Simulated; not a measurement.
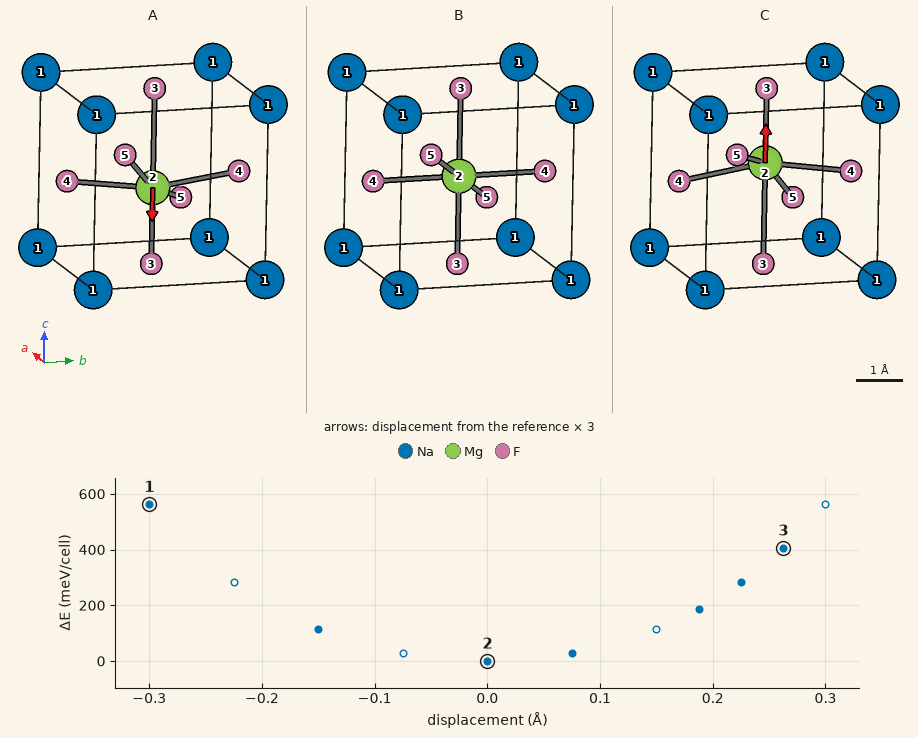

Crystalline NaMgF3 (Pm-3m): the whole Mg sublattice is shifted rigidly, towards the nearest copy of atom 3 (F) at 1.975 Å, all else fixed. The frames are shuffled; the numbered points of the plot belong to them. Hollow markers are points alike by symmetry, not computed again. The picture is a ball-and-stick view of the cell of the calculation, seen along the a axis, with a slight tilt. Red arrows: displacements from the reference.

Method: DFT LDA, scalar-relativistic, plane waves, PAW. (plane-wave cutoff 420 eV; k-point mesh 6 × 6 × 6; occupations gaussian; smearing width 0.05 eV; no spin polarisation). Energies (free energies at the smearing named) are counted from the cell as listed in its source, which wasn't relaxed.

Which frame belongs to which numbered point?

Answer. Point 1 is frame C (the displacement −0.30 Å, 562 meV/cell); 2 is frame B (the displacement 0.00 Å, 0 meV/cell); 3 is frame A (the displacement 0.2625 Å, 406 meV/cell). The lowest computed point lies at the displacement 0.00 Å (0 meV/cell). At the ends of the scan the energy is 562 meV/cell (−0.30 Å) and 562 meV/cell (0.30 Å). A fit over the points gives a curvature at zero of about 10 eV/Å² per cell. The well is symmetric. At the highest point the shortest interatomic distance is 1.68 Å, against 1.98 Å in the reference. The distortion takes the space group from Pm-3m to P4mm.

Time and hardware: 7 of the runs behind this (LDA single point; inputs of 5 atoms) needed 3.3 to 9.8 s of wall time each (median 9.7 s), on one thread (processor not recorded). The program was a development build.
